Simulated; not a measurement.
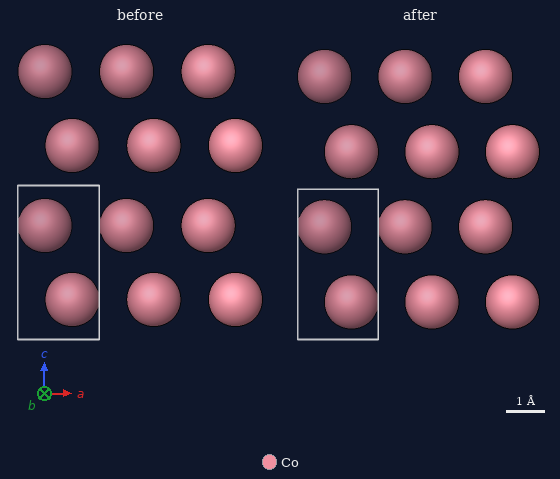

The structure of solid Co (built on the database_164 type) (coarse preliminary run) before (left) and after (right) a relaxation, at one scale.

The picture is a spheres-only view of the cell of the calculation, repeated 3 × 1 × 2 with one cell outlined, seen along the b axis.

Case: structure listed in a database for this formula (P-3m1, No. 164).

Theory: DFT PBEsol, scalar-relativistic, plane waves, PAW.

Input file:
```yaml
crystal:
  lattice:
    - [2.4873648738, 0.0, 0.0]
    - [-1.2436824369, 2.1541211692, 0.0]
    - [0.0, 0.0, 4.0632895034]
  atoms:
    - { symbol: Co, position: [0.66666667, 0.33333333, 0.259861], spin: 1.83 }
    - { symbol: Co, position: [0.33333333, 0.66666667, 0.740139], spin: 1.83 }
basis:
  ecutwfc: 420
kpoints:
  mp_grid: { grid: [9, 9, 4] }
hamiltonian:
  xc: pbesol
scf:
  occupations: { method: gaussian, width: 0.1 }
  lower_state_search: "off"
output:
  forces: true
  stress: true
  eigenvalues: true
  populations: true
magnetization:
  spin_polarized: true
relax:
  adjacent_minimum: "off"
  f_tol: 0.04
  max_steps: 70
  cell: { stress_tol: 0.4 }
```

Q: Describe what moved and what it gained.

A: After 3 accepted moves (4 points after the start) the energy has fallen by 29.1 meV per atom. The largest force component goes from 0.45 to 0.0016 eV/Å. The pressure goes from −9.97 to −0.18 GPa. The SCF was repeated once at an unchanged geometry on a basis and grid sized afresh for the cell, which shifted the energy by 0.5 meV per atom at most. The largest moves relative to the cell, 0.039 Å, are those of Co1 and Co2. Co1 goes along −c. Cell: a = b 2.487 → 2.453 Å (−1.4 %), c 4.063 → 3.966 Å (−2.4 %). Volume −5.1 %. Among the contacts that change: Co1–Co2 2.554 → 2.436 Å, Co1–Co1 2.487 → 2.453 Å, Co1–Co2 (another image) 2.423 → 2.437 Å. The space group (tolerance 0.01 Å) goes from P-3m1 (No. 164) to P6_3/mmc (No. 194).

Limits of the set-up: the k-point mesh is coarse for a cell with partly filled bands.

Cost: the PBEsol cell relaxation behind this (2 atoms in its input) needed 11 s on one thread (processor not recorded). The program was a development build.
